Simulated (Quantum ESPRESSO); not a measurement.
**Relaxation of cell and atoms of LaCoO3 (part 2 of 3)**

Continued. System: LaCoO3 (10 atoms in the cell). Method: Kohn-Sham DFT of a periodic cell, LDA, SSSP 1.3 efficiency PBE, spin-polarised (Quantum ESPRESSO 7.5); cutoff 748.31 eV, 4×4×4 k-mesh, fermi-dirac of 0.05 eV, collinear spins. The structure derives from an entry of the Crystallography Open Database.

Geometry of the input (Å; fractional positions):
```
2.7107  1.5650  4.3285
-2.7107  1.5650  4.3285
0.0000  -3.1300  4.3285
La 0.7500  0.7500  0.7500
La 0.2500  0.2500  0.2500
Co 0.5000  0.5000  0.5000
Co 0.0000  0.0000  0.0000
O  0.6978  0.2500  0.8021
O  0.2500  0.8022  0.6978
O  0.8021  0.6978  0.2500
O  0.3021  0.7500  0.1978
O  0.7500  0.1978  0.3021
O  0.1979  0.3021  0.7500
```

Output, continued:
```
          k =-0.0000 0.5773-0.2082 (  4910 PWs)   bands (ev):

   -81.5391 -81.5391 -44.8585 -44.8585 -44.8194 -44.8194 -44.8194 -44.8194
   -16.6251 -16.6251  -4.8274  -4.8274  -3.7936  -3.7936  -3.4612  -3.4612
    -0.5057  -0.5057   0.0122   0.0122   0.5417   0.5417   7.5726   7.5726
     8.6812   8.6812   8.7650   8.7650   9.3168   9.3168   9.6591   9.6591
     9.8340   9.8340  11.4981  11.4981  11.9257  11.9257  12.2976  12.2976
    13.3287  13.3287  13.3939  13.3939  13.6385  13.6385  15.6552  15.6552
    15.7531  15.7531  18.0882  18.0882  18.1752  18.1752  18.3482  18.3482
    18.4310  18.4310  18.5104  18.5104  18.5752  18.5752  18.8272

          k =-0.2500-0.1443 0.2082 (  4908 PWs)   bands (ev):

   -81.5391 -81.5390 -44.8590 -44.8580 -44.8203 -44.8196 -44.8192 -44.8185
   -16.7299 -16.5263  -5.0312  -4.1181  -3.9749  -3.7702  -3.5254  -3.2891
    -0.5422  -0.3727  -0.3650  -0.0788  -0.0668   0.4056   6.9355   8.2132
     8.3979   8.7312   8.7793   9.0833   9.1466   9.5425   9.5675  10.4853
    10.5425  10.6313  11.3170  11.8403  12.0053  12.1363  12.2032  12.2882
    12.5138  13.3017  13.3666  13.4034  13.9353  13.9639  14.1318  14.8968
    16.0605  17.4422  17.8396  17.9589  18.1832  18.1968  18.3541  18.4171
    18.4622  18.5594  18.5610  18.6119  18.6139  18.6608  18.7208

          k =-0.2500 0.7217-0.1041 (  4920 PWs)   bands (ev):

   -81.5391 -81.5390 -44.8587 -44.8583 -44.8201 -44.8197 -44.8191 -44.8188
   -16.6574 -16.5863  -5.1430  -4.7083  -4.0632  -3.7510  -3.4389  -3.2468
    -0.3736  -0.2891   0.0242   0.2105   0.4107   0.6346   7.3263   7.7181
     8.3535   8.3857   8.7750   8.8964   9.1427   9.4221   9.5307   9.7634
    10.0088  10.7087  11.0003  11.2884  11.6366  11.7929  11.9368  12.5018
    12.8591  13.4721  13.5681  13.6170  13.7351  13.7888  14.3915  14.9244
    15.7596  16.8958  18.0989  18.1433  18.1729  18.2640  18.3936  18.4238
    18.4331  18.4431  18.5100  18.5289  18.5639  18.6099  18.6512

          k =-0.2500 0.4330 0.0000 (  4922 PWs)   bands (ev):

   -81.5391 -81.5390 -44.8588 -44.8582 -44.8200 -44.8195 -44.8194 -44.8188
   -16.6756 -16.5735  -4.9821  -4.7242  -3.9336  -3.8664  -3.3203  -3.2576
    -0.6959  -0.3250   0.0776   0.2070   0.3144   0.4054   7.3164   7.8360
     8.5586   8.6298   8.6750   8.8041   9.1179   9.3267   9.5733   9.8567
     9.9905  10.8424  11.1753  11.3951  11.7524  11.7981  12.1372  12.4622
    13.1911  13.2753  13.3191  13.5680  13.6377  13.9157  14.2702  15.6734
    15.7320  16.6562  18.0491  18.0648  18.1934  18.2579  18.3069  18.4215
    18.4242  18.4594  18.4830  18.5627  18.5947  18.6276  18.6845

          k = 0.5000 0.2887-0.4163 (  4896 PWs)   bands (ev):

   -81.5391 -81.5390 -44.8588 -44.8583 -44.8204 -44.8198 -44.8190 -44.8185
   -16.6683 -16.5689  -5.4103  -4.3985  -4.2213  -3.9784  -3.4167  -3.1398
    -0.1852  -0.1207  -0.0178   0.2840   0.4072   0.8722   7.1598   7.7056
     7.8402   8.2075   8.7369   8.8152   9.3357   9.3378   9.9766  10.0472
    10.2207  10.2309  10.5424  11.5738  11.6983  12.0610  12.0982  12.1310
    12.6524  13.1868  13.5715  13.6837  13.7592  13.9196  13.9570  14.5206
    15.6023  17.4289  18.1043  18.1051  18.1397  18.3954  18.4281  18.4354
    18.4616  18.4747  18.5413  18.5653  18.5682  18.5792  18.6996

          k = 0.0000 0.0000 0.3122 (  4897 PWs)   bands (ev):

   -81.5391 -81.5390 -44.8590 -44.8579 -44.8200 -44.8200 -44.8188 -44.8188
   -16.7384 -16.5217  -4.8121  -4.0491  -3.7625  -3.7625  -3.6263  -3.6263
    -0.5177  -0.5177  -0.2916  -0.0725  -0.0725   0.0903   6.9776   8.3580
     8.3580   8.7274   9.1028   9.1028   9.1611   9.5804   9.5804  10.4786
    10.4786  11.2533  11.4233  11.7214  11.7214  12.0459  12.2474  12.2474
    12.9053  12.9053  13.0406  13.9559  13.9732  13.9732  14.4098  14.4098
    16.8503  16.8503  17.8128  17.8128  18.2401  18.2401  18.2993  18.3955
    18.4323  18.5783  18.5971  18.5971  18.6520  18.7414  18.7553

          k =-0.0000 0.8660 0.0000 (  4912 PWs)   bands (ev):

   -81.5391 -81.5390 -44.8588 -44.8582 -44.8200 -44.8195 -44.8194 -44.8188
   -16.6748 -16.5728  -4.9190  -4.6864  -4.0304  -3.7974  -3.4319  -3.4077
    -0.4751  -0.1380  -0.0668   0.2191   0.3002   0.3810   7.3334   7.9806
     8.5809   8.6539   8.6777   8.8155   9.0953   9.3050   9.6648   9.8262
    10.0061  10.7296  11.2043  11.4509  11.5952  11.7879  11.8930  12.3329
    13.2294  13.2915  13.3292  13.6469  13.7013  13.7728  14.3117  15.6071
    15.6707  16.6818  18.0952  18.0972  18.1810  18.2666  18.3760  18.4091
    18.4254  18.4659  18.4993  18.5288  18.6035  18.6217  18.6927

          k =-0.0000 0.5773 0.1041 (  4904 PWs)   bands (ev):

   -81.5391 -81.5390 -44.8587 -44.8583 -44.8201 -44.8197 -44.8191 -44.8188
   -16.6575 -16.5862  -5.1471  -4.6441  -4.2295  -3.5725  -3.5202  -3.2339
    -0.3606  -0.1873  -0.1694   0.3467   0.3652   0.6177   7.3563   7.6876
     8.3441   8.3586   8.8036   8.8363   9.1599   9.4434   9.5335   9.7461
    10.0461  10.8169  11.0169  11.3033  11.5285  11.7507  11.9450  12.5048
    12.8980  13.5256  13.5835  13.6416  13.6869  13.7163  14.3344  14.9491
    15.7957  16.8909  18.0671  18.1462  18.2016  18.2639  18.3916  18.4210
    18.4297  18.4385  18.5011  18.5568  18.5665  18.6259  18.7216

          k = 0.7500 0.4330-0.3122 (  4911 PWs)   bands (ev):

   -81.5391 -81.5390 -44.8587 -44.8583 -44.8201 -44.8197 -44.8191 -44.8188
   -16.6567 -16.5855  -5.1135  -4.5825  -4.2123  -3.7016  -3.5941  -3.3110
    -0.2270  -0.1515   0.0741   0.2203   0.3113   0.6040   7.3884   7.7876
     8.3543   8.3949   8.8066   8.8542   9.1779   9.4689   9.5426   9.7523
    10.0127  10.7884  10.9112  11.4567  11.5413  11.6099  11.6309  12.3658
    12.9571  13.5206  13.5847  13.6570  13.7387  13.7499  14.3112  14.9004
    15.7593  16.8709  18.1306  18.1494  18.1938  18.2857  18.4085  18.4168
    18.4538  18.4731  18.5155  18.5383  18.5469  18.6279  18.7088

          k = 0.7500 0.1443-0.2082 (  4924 PWs)   bands (ev):

   -81.5391 -81.5391 -44.8585 -44.8585 -44.8200 -44.8200 -44.8188 -44.8188
   -16.6191 -16.6191  -5.0455  -5.0455  -3.9345  -3.9345  -3.3112  -3.3112
    -0.1066  -0.1066   0.1047   0.1047   0.5989   0.5989   7.4931   7.4931
     8.5223   8.5223   8.6010   8.6010   8.9673   8.9673   9.7552   9.7552
    10.7507  10.7507  10.8007  10.8007  11.5296  11.5296  12.1573  12.1573
    13.2225  13.2225  13.5567  13.5567  13.7622  13.7622  14.3432  14.3432
    16.4595  16.4595  18.1376  18.1376  18.2568  18.2568  18.4163  18.4163
    18.4415  18.4415  18.5352  18.5352  18.5893  18.5894  18.6254

          k =-0.0000-0.0000-0.6245 (  4910 PWs)   bands (ev):

   -81.5391 -81.5391 -44.8585 -44.8585 -44.8194 -44.8194 -44.8194 -44.8194
   -16.6236 -16.6236  -4.7035  -4.7035  -3.7749  -3.7749  -3.7749  -3.7749
    -0.1045  -0.1045  -0.1045  -0.1045   0.4767   0.4767   7.7297   7.7297
     8.7031   8.7031   8.7031   8.7031   9.4752   9.4752   9.7146   9.7146
     9.7146   9.7146  11.6769  11.6769  11.6769  11.6769  11.8100  11.8100
    13.4200  13.4200  13.5495  13.5495  13.5495  13.5495  15.6264  15.6264
    15.6264  15.6264  18.1984  18.1984  18.1984  18.1984  18.3561  18.3561
    18.4422  18.4422  18.5424  18.5424  18.5424  18.7739  18.7740

 ------ SPIN DOWN ----------

          k = 0.0000 0.0000 0.0000 (  4939 PWs)   bands (ev):

   -80.1927 -80.1927 -43.5540 -43.5540 -43.5521 -43.5521 -43.5510 -43.5493
   -16.7844 -16.4786  -4.6300  -3.5953  -3.5953  -3.4642  -3.4642  -3.3386
    -1.0885  -0.7210  -0.7210  -0.3460  -0.2121  -0.2121   6.5639   8.6691
     8.6691   9.3462   9.3462   9.5427   9.9164   9.9164  10.0033  11.3230
    11.5336  11.5336  12.2857  12.3200  12.3200  12.7881  12.7881  12.9533
    13.1134  13.1134  13.2331  14.4497  14.4497  15.0582  15.2264  15.2264
    17.3490  17.3490  18.2275  18.2275  18.2609  18.2609  18.3029  18.3985
    18.5549  18.5747  18.6429  18.6429  18.7307  18.8359  18.8360

          k = 0.0000-0.2887 0.1041 (  4887 PWs)   bands (ev):

   -80.1927 -80.1927 -43.5537 -43.5537 -43.5523 -43.5523 -43.5508 -43.5495
   -16.7339 -16.5179  -4.7965  -4.1813  -3.6814  -3.5885  -3.3920  -3.3153
    -0.8015  -0.6564  -0.1133  -0.1054  -0.0493   0.1962   7.0272   8.6004
     8.7761   8.7865   9.1925   9.3770   9.3855   9.8473   9.9222  10.5574
    10.6196  11.4708  11.6479  12.0512  12.1293  12.3034  12.6236  12.6319
    13.5720  13.6351  13.6779  14.7585  14.7840  14.8143  15.3449  15.3973
    17.5579  17.6397  17.8098  17.9008  18.2377  18.2415  18.2810  18.4286
    18.4931  18.5142  18.5383  18.6260  18.6472  18.6531  18.7976

          k =-0.0000 0.5773-0.2082 (  4910 PWs)   bands (ev):

   -80.1927 -80.1927 -43.5530 -43.5530 -43.5530 -43.5530 -43.5502 -43.5502
   -16.6203 -16.6203  -4.7578  -4.7578  -3.7188  -3.7188  -3.3774  -3.3774
    -0.4907  -0.4907   0.0372   0.0372   0.5603   0.5603   7.6688   7.6688
     8.9769   8.9769   9.0839   9.0839   9.5247   9.5247   9.8988   9.8988
    10.1042  10.1042  11.6922  11.6922  12.0386  12.0386  12.4491  12.4491
    14.1805  14.1805  14.2398  14.2398  14.4375  14.4375  16.4771  16.4771
    16.5723  16.5723  18.1176  18.1176  18.1920  18.1920  18.3570  18.3570
    18.4459  18.4459  18.5157  18.5157  18.5825  18.5825  18.8363

          k =-0.2500-0.1443 0.2082 (  4908 PWs)   bands (ev):

   -80.1927 -80.1927 -43.5540 -43.5534 -43.5528 -43.5520 -43.5506 -43.5495
   -16.7247 -16.5218  -4.9592  -4.0507  -3.9048  -3.6885  -3.4428  -3.1981
    -0.5287  -0.3589  -0.3447  -0.0615  -0.0449   0.4306   7.0634   8.6042
     8.6622   8.9834   9.0288   9.2229   9.2299   9.8190   9.8494  10.6546
    10.8253  10.8359  11.4832  12.0370  12.1485  12.2983  12.4054  12.6347
    13.1211  14.0422  14.0998  14.3291  14.7887  14.8169  15.0722  15.7876
    16.8834  17.8633  17.9780  18.1591  18.1912  18.2061  18.3652  18.4720
    18.4724  18.5683  18.5717  18.6191  18.6339  18.6676  18.7311

          k =-0.2500 0.7217-0.1041 (  4920 PWs)   bands (ev):

   -80.1927 -80.1927 -43.5538 -43.5535 -43.5529 -43.5522 -43.5501 -43.5498
   -16.6525 -16.5816  -5.0747  -4.6400  -3.9949  -3.6757  -3.3524  -3.1546
    -0.3636  -0.2778   0.0434   0.2323   0.4336   0.6600   7.4887   7.9139
     8.5676   8.7843   8.9854   9.0452   9.3367   9.6514   9.7909   9.9878
    10.2573  10.9189  11.1922  11.4500  11.8330  11.9284  12.0963  12.6345
    13.6591  14.2962  14.3990  14.4480  14.5861  14.5899  15.3361  15.8458
    16.5905  17.6199  18.1273  18.1572  18.2112  18.2836  18.4026  18.4334
    18.4515  18.4714  18.5174  18.5345  18.5713  18.6160  18.6596

          k =-0.2500 0.4330 0.0000 (  4922 PWs)   bands (ev):

   -80.1927 -80.1927 -43.5538 -43.5531 -43.5529 -43.5524 -43.5504 -43.5498
   -16.6706 -16.5689  -4.9117  -4.6559  -3.8635  -3.7925  -3.2321  -3.1656
    -0.6855  -0.3146   0.0993   0.2277   0.3411   0.4257   7.4605   7.9713
     8.8442   8.9098   8.9762   9.1116   9.2219   9.5506   9.8332  10.1280
    10.2635  10.9972  11.4666  11.5628  11.8912  11.9315  12.2425  12.6144
    14.0239  14.0340  14.1293  14.3959  14.5170  14.7205  15.2657  16.5058
    16.5346  17.4203  18.0786  18.0924  18.2156  18.2746  18.3127  18.4296
    18.4446  18.4823  18.4891  18.5685  18.6017  18.6386  18.6929

          k = 0.5000 0.2887-0.4163 (  4896 PWs)   bands (ev):

   -80.1927 -80.1927 -43.5541 -43.5538 -43.5530 -43.5519 -43.5500 -43.5496
   -16.6633 -16.5644  -5.3436  -4.3352  -4.1563  -3.8923  -3.3358  -3.0430
    -0.1774  -0.1102  -0.0123   0.3099   0.4351   0.8999   7.3620   8.0026
     8.0296   8.6554   8.8088   8.8885   9.5998   9.6187  10.0471  10.1158
    10.5605  10.5797  10.6249  11.6531  11.7792  12.1443  12.1736  12.7721
    13.1035  14.1962  14.3903  14.5263  14.6614  14.7130  14.9557  15.4969
    16.4704  18.1095  18.1096  18.1196  18.1599  18.4064  18.4306  18.4647
    18.4811  18.5112  18.5485  18.5699  18.5819  18.6063  18.7089

          k = 0.0000 0.0000 0.3122 (  4897 PWs)   bands (ev):

   -80.1927 -80.1927 -43.5537 -43.5537 -43.5523 -43.5523 -43.5508 -43.5495
   -16.7331 -16.5173  -4.7365  -3.9762  -3.6876  -3.6876  -3.5460  -3.5460
    -0.4925  -0.4925  -0.2729  -0.0530  -0.0530   0.1026   7.0695   8.7774
     8.7774   8.8116   9.2560   9.2560   9.4265   9.8572   9.8572  10.7041
    10.7041  11.5069  11.5564  11.9427  11.9427  12.2340  12.3997  12.3997
    13.6939  13.6939  13.7119  14.7702  14.7702  14.8410  15.3329  15.3329
    17.5637  17.5637  17.9096  17.9096  18.2553  18.2553  18.3062  18.4063
    18.4428  18.5844  18.6044  18.6047  18.6598  18.7504  18.7623

          k =-0.0000 0.8660 0.0000 (  4912 PWs)   bands (ev):

   -80.1927 -80.1927 -43.5538 -43.5531 -43.5529 -43.5524 -43.5504 -43.5498
   -16.6698 -16.5682  -4.8475  -4.6181  -3.9605  -3.7228  -3.3474  -3.3213
    -0.4560  -0.1286  -0.0464   0.2430   0.3255   0.4001   7.4872   8.1249
     8.8384   8.9599   8.9842   9.1224   9.1924   9.5316   9.9237  10.1074
    10.2784  10.8725  11.5488  11.5488  11.7240  11.9048  12.0444  12.4629
    14.0115  14.0501  14.1755  14.4648  14.5291  14.6760  15.2735  16.4481
    16.4816  17.4439  18.1251  18.1297  18.2103  18.2819  18.3824  18.4266
    18.4411  18.4722  18.5049  18.5351  18.6072  18.6335  18.7004

          k =-0.0000 0.5773 0.1041 (  4904 PWs)   bands (ev):

   -80.1927 -80.1927 -43.5538 -43.5535 -43.5529 -43.5522 -43.5501 -43.5498
   -16.6526 -16.5816  -5.0790  -4.5744  -4.1633  -3.4939  -3.4371  -3.1407
    -0.3508  -0.1732  -0.1538   0.3700   0.3865   0.6444   7.5168   7.8846
     8.5451   8.7748   8.9413   9.0441   9.3535   9.6763   9.8085   9.9554
    10.3139  11.0430  11.2103  11.4718  11.7165  11.8593  12.1035  12.6352
    13.6812  14.3338  14.4177  14.4759  14.5290  14.5470  15.2947  15.8631
    16.6216  17.6362  18.0972  18.1606  18.2227  18.2780  18.4025  18.4297
    18.4472  18.4670  18.5069  18.5662  18.5724  18.6368  18.7312

          k = 0.7500 0.4330-0.3122 (  4911 PWs)   bands (ev):

   -80.1927 -80.1927 -43.5538 -43.5535 -43.5529 -43.5522 -43.5502 -43.5498
   -16.6518 -16.5809  -5.0449  -4.5122  -4.1458  -3.6256  -3.5117  -3.2212
    -0.2128  -0.1375   0.0886   0.2479   0.3310   0.6292   7.5562   8.0059
     8.6035   8.7636   8.9904   8.9937   9.3681   9.7121   9.8185   9.9509
    10.2853  11.0024  11.0889  11.6355  11.7004  11.7566  11.7961  12.4951
    13.7236  14.3348  14.4196  14.4577  14.5664  14.6186  15.2680  15.8233
    16.5916  17.6170  18.1577  18.1619  18.2254  18.3033  18.4279  18.4381
    18.4606  18.4798  18.5220  18.5436  18.5520  18.6327  18.6435

          k = 0.7500 0.1443-0.2082 (  4924 PWs)   bands (ev):

   -80.1927 -80.1927 -43.5538 -43.5538 -43.5525 -43.5525 -43.5499 -43.5499
   -16.6144 -16.6144  -4.9781  -4.9781  -3.8642  -3.8642  -3.2206  -3.2206
    -0.0988  -0.0988   0.1245   0.1245   0.6260   0.6260   7.7102   7.7102
     8.7375   8.7375   8.8862   8.8862   9.1120   9.1120  10.0529  10.0529
    10.8690  10.8690  11.0124  11.0124  11.6602  11.6602  12.3110  12.3110
    14.0212  14.0212  14.4015  14.4015  14.6156  14.6156  15.3280  15.3280
    17.2294  17.2294  18.1731  18.1731  18.2683  18.2683  18.4323  18.4323
    18.4568  18.4568  18.5416  18.5416  18.5946  18.5949  18.6328

          k =-0.0000-0.0000-0.6245 (  4910 PWs)   bands (ev):

   -80.1927 -80.1927 -43.5530 -43.5530 -43.5530 -43.5530 -43.5502 -43.5502
   -16.6188 -16.6188  -4.6321  -4.6321  -3.6991  -3.6991  -3.6991  -3.6991
    -0.0808  -0.0808  -0.0808  -0.0808   0.4926   0.4926   7.8279   7.8279
     9.0123   9.0123   9.0123   9.0123   9.6942   9.6942   9.9705   9.9705
     9.9705   9.9705  11.8454  11.8454  11.8454  11.8454  11.9116  11.9116
    14.2955  14.2955  14.3511  14.3511  14.3511  14.3511  16.4532  16.4532
    16.4532  16.4532  18.2233  18.2233  18.2233  18.2233  18.3676  18.3676
    18.4498  18.4498  18.5488  18.5488  18.5488  18.5488  18.7810

     the Fermi energy is    14.6151 ev

!    total energy              =   -1732.60434319 Ry
     estimated scf accuracy    <          3.8E-13 Ry
     smearing contrib. (-TS)   =      -0.00417910 Ry
     internal energy E=F+TS    =   -1732.60016408 Ry

     The total energy is F=E-TS. E is the sum of the following terms:
     one-electron contribution =    -463.10168889 Ry
     hartree contribution      =     298.87784534 Ry
     xc contribution           =    -135.01051192 Ry
     ewald contribution        =    -618.89412583 Ry
     one-center paw contrib.   =    -814.47168278 Ry

     total magnetization       =     2.40 Bohr mag/cell
     absolute magnetization    =     2.47 Bohr mag/cell

     convergence has been achieved in  25 iterations

     negative rho (up, down):  5.924E-05 3.834E-05

     Forces acting on atoms (cartesian axes, Ry/au):

     atom    1 type  1   force =     0.00000000   -0.00000000   -0.00000000
     atom    2 type  1   force =    -0.00000000   -0.00000000   -0.00000000
     atom    3 type  2   force =    -0.00000000   -0.00000000    0.00000000
     atom    4 type  2   force =    -0.00000000   -0.00000000    0.00000000
     atom    5 type  3   force =    -0.00000300   -0.00000519   -0.00000000
     atom    6 type  3   force =    -0.00000300    0.00000519    0.00000000
     atom    7 type  3   force =     0.00000599    0.00000000    0.00000000
     atom    8 type  3   force =     0.00000300    0.00000519    0.00000000
     atom    9 type  3   force =     0.00000300   -0.00000519   -0.00000000
     atom   10 type  3   force =    -0.00000599   -0.00000000   -0.00000000

     Total force =     0.000015     Total SCF correction =     0.000000

     Computing stress (Cartesian axis) and pressure

     negative rho (up, down):  5.924E-05 3.834E-05
          total   stress  (Ry/bohr**3)                   (kbar)     P=        0.43
   0.00000302   0.00000000  -0.00000000            0.44        0.00       -0.00
  -0.00000000   0.00000302   0.00000000           -0.00        0.44        0.00
   0.00000000   0.00000000   0.00000269            0.00        0.00        0.40

=------------------------------------------------------------------------------=
   JOB DONE.
=------------------------------------------------------------------------------=
```

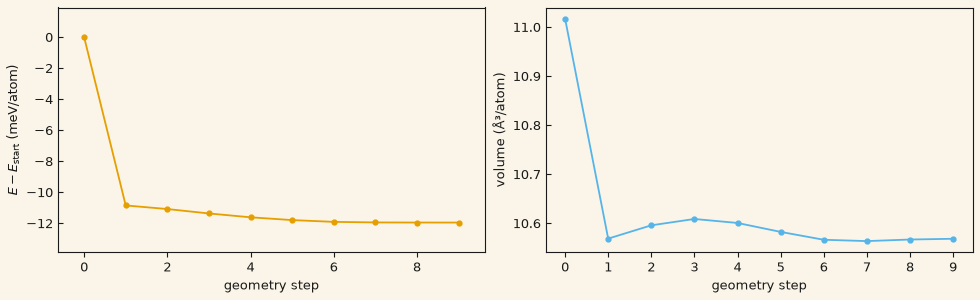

**Figure 1.** Progress of the relaxation, step by step (steps are counted from 0).

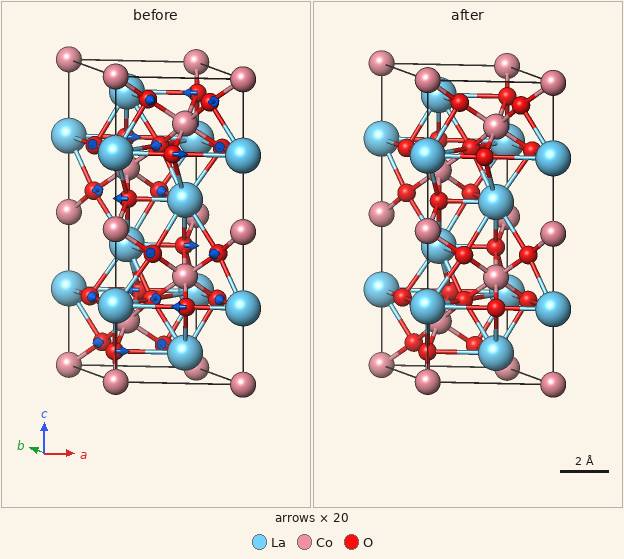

**Figure 2.** Before (left) and after (right) the relaxation, at one scale (ball-and-stick view of the cell 3 times as large as that of the calculation, set on its symmetry axes, seen at an oblique angle). The blue arrows give the displacements (without the part carried along by the change of the cell), magnified 20 times. The largest moves relative to the cell, 0.033 Å, are those of O5, O6, O7, O8, O9 and O10. La and Co stay in place. The volume changes by −4.1 %, with a = b 5.421 → 5.342 Å (−1.5 %), c 12.985 → 12.831 Å (−1.2 %). Distances before and after: La1–O10 2.993 → 2.916 Å, La1–O5 2.686 → 2.648 Å, Co3–O10 1.924 → 1.892 Å. Among the angles that change: Co3–O7–Co4 163.1° → 165.1°. The space group stays R-3c (No. 167). The energy falls by 11.9 meV per atom in 9 geometry steps. The largest force component goes from 0.028 to 0.00013 eV/Å. (Atoms are counted from 1 in the order of the input.)

The LDA cell relaxation behind this (10 atoms in its input) took 27 min of wall time on 2 MPI ranks of Intel Xeon Platinum 8488C (Sapphire Rapids). The command was `OMP_NUM_THREADS=1 mpirun -n 2 pw.x -nk 2 -in pw.in > pw.out`. The host was shared with other jobs, which can slow a run.
